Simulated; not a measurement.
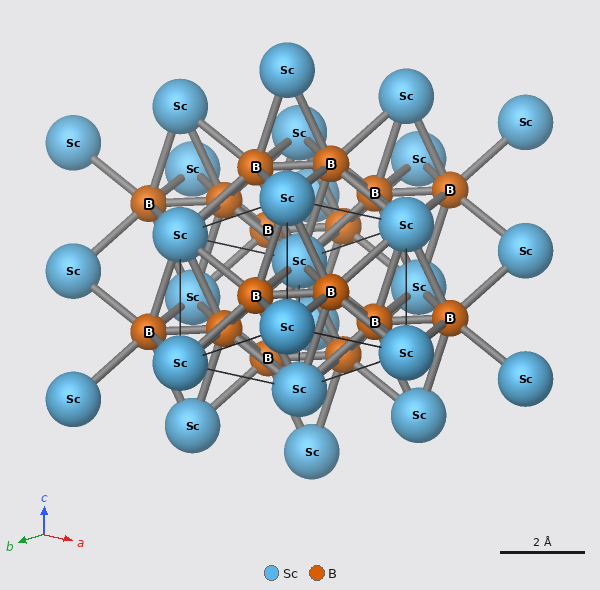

This is crystalline ScB2 (set up in P6/mmm). A ball-and-stick model of the cell of the calculation, repeated 2 × 2 × 2 with one cell outlined, seen from a free direction.

These are results of DFT PBEsol, scalar-relativistic, plane waves, PAW, not measurements. Set-up: plane-wave cutoff 420 eV; k-point mesh 18 × 18 × 16; occupations gaussian; smearing width 0.1 eV; no spin polarisation.

Change: Equal strain along all axes, +4.5 %, is applied. Symmetry leaves the atoms no freedom, so this is a single point.

> What is the effect?

Among the bonded contacts that change: B–Sc 2.508 → 2.621 Å, B–B 1.805 → 1.886 Å. The space group stays P6/mmm (No. 191). The energy rises by 99.5 meV per atom. Pressure: 0.0 GPa before, −20.7 GPa after. The principal stresses (compression positive) are −17.8 GPa along c and −22.1 GPa across it. All forces vanish by symmetry.

The changed structure in the same view:

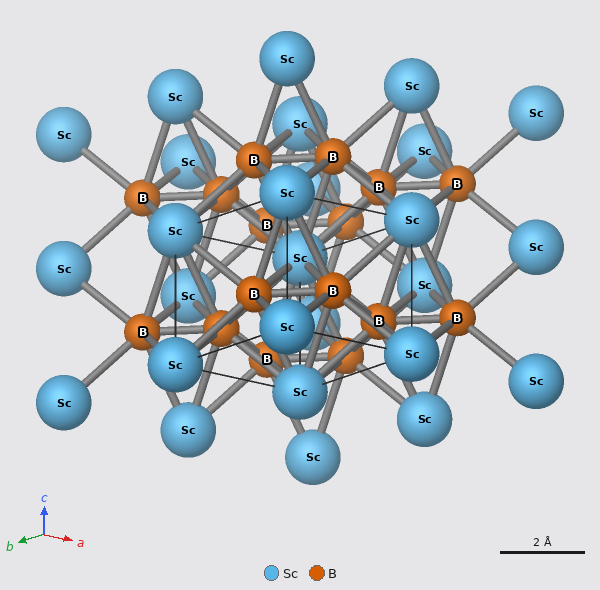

Run times: of two of the runs behind this (PBEsol single point; inputs of 3 atoms), the shorter took 6.1 s of wall time and the longer 6.9 s, on one thread of Arm Neoverse V1. The hosts were shared with other jobs. The program was a development build.
